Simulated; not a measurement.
System: Zn₁₆CuS₁₆ (cell with a defect).

Input

```
crystal:
  lattice:
    - [-5.4423087484, 5.4423087484, 5.4423087484]
    - [5.4423087484, -5.4423087484, 5.4423087484]
    - [5.4423087484, 5.4423087484, -5.4423087484]
  atoms:
    - { symbol: Zn, position: [0.5, 0.5, 0.0] }
    - { symbol: Zn, position: [0.5, 0.75, 0.75] }
    - { symbol: Zn, position: [0.5, 0.0, 0.5] }
    - { symbol: Zn, position: [0.75, 0.25, 0.0] }
    - { symbol: Zn, position: [0.5, 0.25, 0.25] }
    - { symbol: Zn, position: [0.75, 0.5, 0.75] }
    - { symbol: Zn, position: [0.75, 0.75, 0.5] }
    - { symbol: Zn, position: [0.0, 0.0, 0.0] }
    - { symbol: Zn, position: [0.75, 0.0, 0.25] }
    - { symbol: Zn, position: [0.0, 0.25, 0.75] }
    - { symbol: Zn, position: [0.0, 0.5, 0.5] }
    - { symbol: Zn, position: [0.25, 0.75, 0.0] }
    - { symbol: Zn, position: [0.0, 0.75, 0.25] }
    - { symbol: Zn, position: [0.25, 0.0, 0.75] }
    - { symbol: Zn, position: [0.25, 0.25, 0.5] }
    - { symbol: Zn, position: [0.25, 0.5, 0.25] }
    - { symbol: S, position: [0.25, 0.5, 0.0] }
    - { symbol: S, position: [0.25, 0.75, 0.75] }
    - { symbol: S, position: [0.25, 0.0, 0.5] }
    - { symbol: S, position: [0.5, 0.25, 0.0] }
    - { symbol: S, position: [0.25, 0.25, 0.25] }
    - { symbol: S, position: [0.5, 0.5, 0.75] }
    - { symbol: S, position: [0.5, 0.75, 0.5] }
    - { symbol: S, position: [0.75, 0.0, 0.0] }
    - { symbol: S, position: [0.5, 0.0, 0.25] }
    - { symbol: S, position: [0.75, 0.25, 0.75] }
    - { symbol: S, position: [0.75, 0.5, 0.5] }
    - { symbol: S, position: [0.0, 0.75, 0.0] }
    - { symbol: S, position: [0.75, 0.75, 0.25] }
    - { symbol: S, position: [0.0, 0.0, 0.75] }
    - { symbol: S, position: [0.0, 0.25, 0.5] }
    - { symbol: S, position: [0.0, 0.5, 0.25] }
    - { symbol: Cu, position: [0.5, 0.5, 0.5], spin: 2.0 }
  host:
    lattice:
      - [0.0, 2.7211543742, 2.7211543742]
      - [2.7211543742, 0.0, 2.7211543742]
      - [2.7211543742, 2.7211543742, 0.0]
    atoms:
      - { symbol: Zn, position: [0.0, 0.0, 0.0] }
      - { symbol: S, position: [0.25, 0.25, 0.25] }
basis:
  ecutwfc: 420
  xc_grid: 2
kpoints:
  mp_grid: { grid: [2, 2, 2], shift: [0.5, 0.5, 0.5] }
hamiltonian:
  xc: pbe
scf:
  occupations: { method: gaussian, width: 0.01 }
output:
  forces: true
  stress: false
  eigenvalues: true
  populations: true
  charged_corrections:
    defect_position: [0.5, 0.5, 0.5]
    epsilon: [[9.3732, 0.0, 0.0], [0.0, 9.3732, 0.0], [0.0, 0.0, 9.3732]]
  write_density: true
  write_potential: true
  elf: true
  volumetric_format: npy
magnetization:
  spin_polarized: true
relax:
  adjacent_minimum: "off"
  f_tol: 0.025
  max_steps: 45
```

Run with:

```sh
dft run input.yaml --threads 4 --pin off --max-ram 6144MiB --backend cpu --events-out ev --progress --plain --runs-dir out
```

The fields are those of the relaxed geometry.

Spin-polarised.

All numbers below come from an electronic-structure code, DFT PBE, scalar-relativistic, plane waves, PAW.

Predict the valence pseudo-density and electron localisation function between the atoms.

Zn–S (2.34 Å): ρ is about 0.51 e/Å³ halfway; the ELF peaks at about 0.90 in the valence shell of S, 0.8 Å from its nucleus, and is about 0.55 at the midpoint.
Cu–S (2.45 Å): ρ is about 0.38 e/Å³ halfway; the ELF peaks at about 0.75 in the valence shell of S, 0.8 Å from its nucleus, and is about 0.30 at the midpoint.
Zn–S (2.41 Å): the density is about 0.44 e/Å³ at the midpoint; the ELF peaks at about 0.90 in the valence shell of S, 0.9 Å from its nucleus, and is about 0.50 at the midpoint.

Does the calculation give a band gap?

It has no gap at the Fermi level in this calculation.

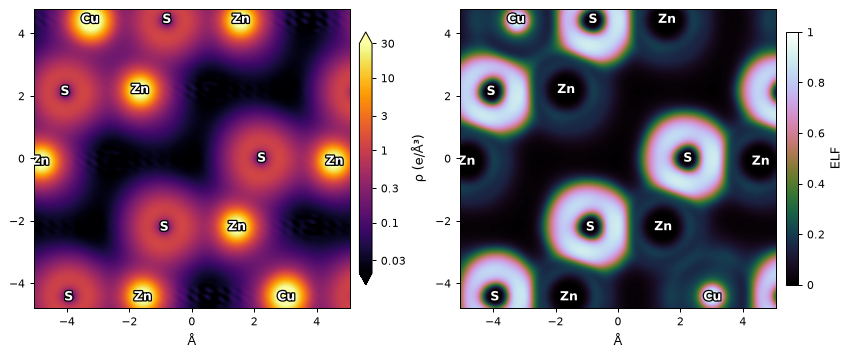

Computed valence pseudo-density and electron localisation function on the (101̄) plane of the calculation cell, in this order. 

Timing: a run of the PBE relaxation behind this (33 atoms in its input) needed 97 s on 4 threads of Intel Xeon Platinum 8488C (Sapphire Rapids), with a peak memory of 2.5 GiB. The machine was shared with other jobs. The program was a development build.
